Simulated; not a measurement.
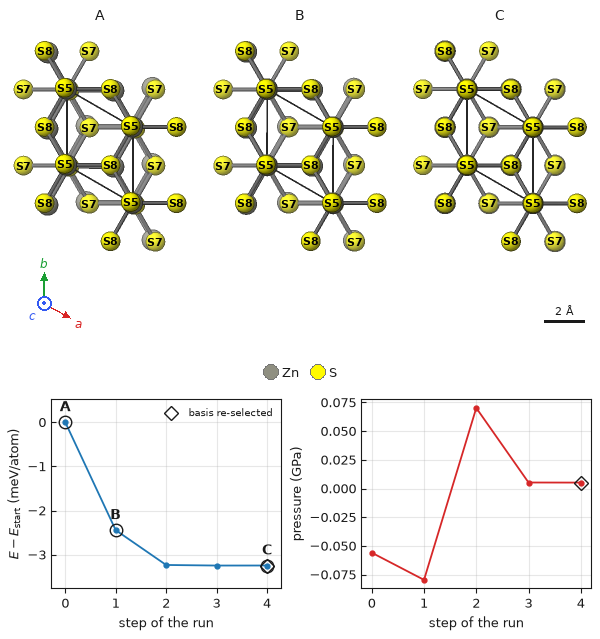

Frames of a relaxation of crystalline ZnS (set up in P2_1), marked on the history of the run. The picture is a ball-and-stick view of the cell of the calculation, seen along the c axis.

Case: mode 4 (57.0 1/cm) frozen in at 0.15 Å; cell and atoms relaxed.

Level of theory: DFT r2SCAN, scalar-relativistic, plane waves, PAW.

Input
```yaml
crystal:
  lattice:
    - [3.8087369231, 0.0, 0.0]
    - [-1.9043684615, 3.2984629317, 0.0]
    - [0.0, 0.0, 12.4664651483]
  atoms:
    - { symbol: Zn, position: [-0.0093972807, 0.0, 0.0001143926] }
    - { symbol: Zn, position: [0.0093972807, 0.0, 0.5001143926] }
    - { symbol: Zn, position: [0.2939501984, 0.6666666667, 0.2500706171] }
    - { symbol: Zn, position: [0.7060498016, 0.3333333333, 0.7500706171] }
    - { symbol: S, position: [-0.0353803304, 0.0, 0.1872361439] }
    - { symbol: S, position: [0.0353803304, 0.0, 0.6872361439] }
    - { symbol: S, position: [0.3401301096, 0.6666666667, 0.4375788464] }
    - { symbol: S, position: [0.6598698904, 0.3333333333, 0.9375788464] }
basis:
  ecutwfc: 500
kpoints:
  mp_grid: { grid: [6, 6, 2] }
hamiltonian:
  xc: r2scan
scf:
  occupations: { method: gaussian, width: 0.05 }
output:
  forces: true
  stress: true
  eigenvalues: true
relax:
  adjacent_minimum: "off"
  f_tol: 0.008
  max_steps: 80
  cell: { stress_tol: 0.08 }
```

Launched with:
```bash
dft run input.yaml --threads 2 --pin off --max-ram 5120MiB --backend cpu --events-out ev --progress --plain --runs-dir out
```

Describe the path.

The largest moves, 0.15 Å, are those of Zn3 and Zn4. Zn3 goes along +a. Largest moves by element: Zn 0.15 Å, S 0.13 Å. The lattice vectors keep their values. Near-neighbour distances that change, for instance: Zn3–S5 2.347 → 2.334 Å, Zn3–S5 (another image) 2.322 → 2.334 Å, Zn1–S8 2.341 → 2.333 Å, Zn3–S7 2.344 → 2.337 Å. Among the angles between lasting bonds that change: S6–Zn4–S8 105.8° → 109.6°, S6–Zn4–S8 113.4° → 109.6°, Zn2–S7–Zn3 105.9° → 109.5°. The space group (tolerance 0.01 Å) goes from P2_1 (No. 4) to P6_3mc (No. 186). After 3 accepted moves (4 points after the start) the energy has fallen by 3.2 meV per atom. The largest force component goes from 0.12 to 0.00074 eV/Å. Pressure: −0.06 GPa at the start and 0.01 GPa at the end. At 1 point the geometry stayed and the basis and grid were re-selected for the new cell (energy shift of less than 0.05 meV per atom at most each time). The run took 2.4 min on 2 threads of Arm Neoverse V2, with other jobs on the host, peak memory 0.82 GiB. Energy changes below include the shifts from bases selected anew. From step 0 to 1: Zn atoms move most (0.08 Å), energy −2.4 meV per atom. From step 1 to 4: Zn atoms move most (0.07 Å), energy −0.8 meV per atom.

```csv
step,"E − E(0), meV/atom","largest force component, eV/Å","pressure, GPa","volume, Å³/atom",note
0,0.00,0.1190,-0.06,19.577,
1,-2.44,0.0963,-0.08,19.594,
2,-3.23,0.0089,0.07,19.559,
3,-3.25,0.0008,0.01,19.575,
4,-3.25,0.0007,0.01,19.575,"same geometry, new basis"
```
